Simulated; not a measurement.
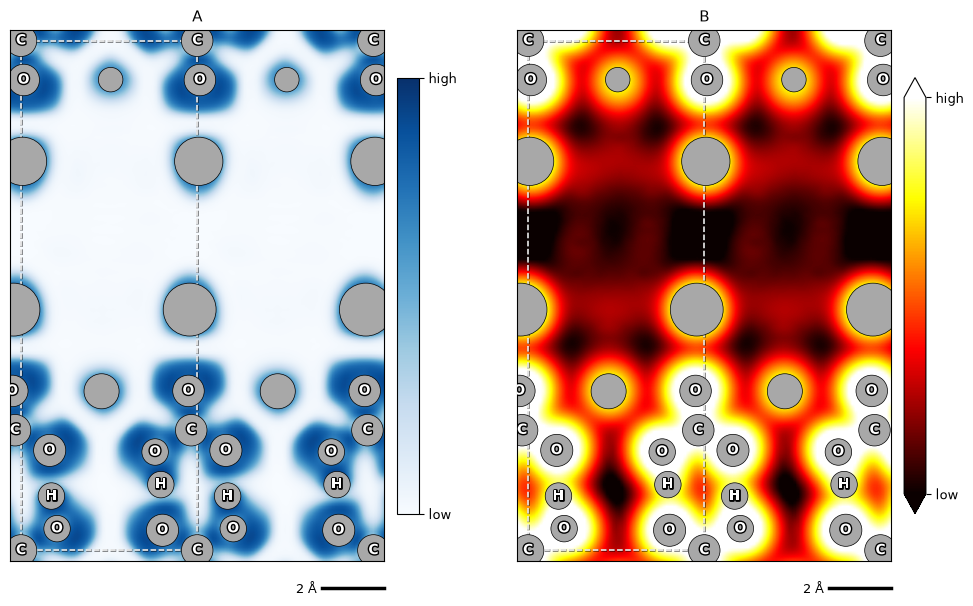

KHCO$_{3}$: 2 fields on the (101) plane of the conventional cell, with unlabelled colour scales. Grey discs cover the atomic cores.

Space group P2₁/c.

Computed with DFT PBEsol, scalar-relativistic, plane waves, PAW.

Input file:

```
crystal:
  lattice:
    - [3.6826363042, 0.0, 0.0304116524]
    - [0.0, 5.6165589004, 0.0]
    - [-3.4519932949, 0.0, 14.6255466543]
  atoms:
    - { symbol: K, position: [0.0458956006, 0.0258066759, 0.1661658012] }
    - { symbol: K, position: [0.9541043994, 0.5258066759, 0.3338341988] }
    - { symbol: K, position: [0.9541043994, 0.9741933241, 0.8338341988] }
    - { symbol: K, position: [0.0458956006, 0.4741933241, 0.6661658012] }
    - { symbol: H, position: [0.4887997531, 0.6895000823, 0.0112164202] }
    - { symbol: H, position: [0.5112002469, 0.1895000823, 0.4887835798] }
    - { symbol: H, position: [0.5112002469, 0.3104999177, 0.9887835798] }
    - { symbol: H, position: [0.4887997531, 0.8104999177, 0.5112164202] }
    - { symbol: C, position: [0.393271929, 0.5169895201, 0.1191654368] }
    - { symbol: C, position: [0.606728071, 0.0169895201, 0.3808345632] }
    - { symbol: C, position: [0.606728071, 0.4830104799, 0.8808345632] }
    - { symbol: C, position: [0.393271929, 0.9830104799, 0.6191654368] }
    - { symbol: O, position: [0.2986031295, 0.5325681621, 0.194276531] }
    - { symbol: O, position: [0.7013968705, 0.0325681621, 0.305723469] }
    - { symbol: O, position: [0.7013968705, 0.4674318379, 0.805723469] }
    - { symbol: O, position: [0.2986031295, 0.9674318379, 0.694276531] }
    - { symbol: O, position: [0.448974705, 0.3202679899, 0.0813279162] }
    - { symbol: O, position: [0.551025295, 0.8202679899, 0.4186720838] }
    - { symbol: O, position: [0.551025295, 0.6797320101, 0.9186720838] }
    - { symbol: O, position: [0.448974705, 0.1797320101, 0.5813279162] }
    - { symbol: O, position: [0.4383013724, 0.7217536216, 0.0765869413] }
    - { symbol: O, position: [0.5616986276, 0.2217536216, 0.4234130587] }
    - { symbol: O, position: [0.5616986276, 0.2782463784, 0.9234130587] }
    - { symbol: O, position: [0.4383013724, 0.7782463784, 0.5765869413] }
basis:
  ecutwfc: 420
kpoints:
  mp_grid: { grid: [6, 4, 2] }
hamiltonian:
  xc: pbesol
scf:
  occupations: { method: fixed }
output:
  forces: true
  stress: true
  eigenvalues: true
  write_density: true
  write_potential: true
  elf: true
  volumetric_format: npy
relax:
  adjacent_minimum: "off"
  f_tol: 0.001
  max_steps: 60
  cell: { stress_tol: 0.01 }
```

Launched as:

```sh
dft run input.yaml --threads 8 --pin off --max-ram 22528MiB --backend cpu --events-out ev --progress --plain --runs-dir out
```

Below, planes, directions and counts refer to the conventional cell (a = 3.68 Å, b = 5.62 Å, c = 15.03 Å, α = 90.00°, β = 102.77°, γ = 90.00°).

> The panels show electron localisation function and valence pseudo-density in some order. Assign them.

Panel A: electron localisation function. Panel B: valence pseudo-density. From the grid: O–H (1.06 Å): ρ at the midpoint is about 3.3 e/Å³; the ELF climbs to about 0.95 towards the hydrogen, as it does in any bond to H; a covalent bond by its length. C–O (1.26 Å): ρ is about 3 e/Å³ halfway; the ELF peaks at about 0.85 between the atoms.

Cost: the PBEsol cell relaxation behind this (24 atoms in its input) needed 25 s on 8 threads of Intel Xeon Platinum 8375C (Ice Lake), with a peak memory of 1.7 GiB. The host was shared, and the program was a development build.
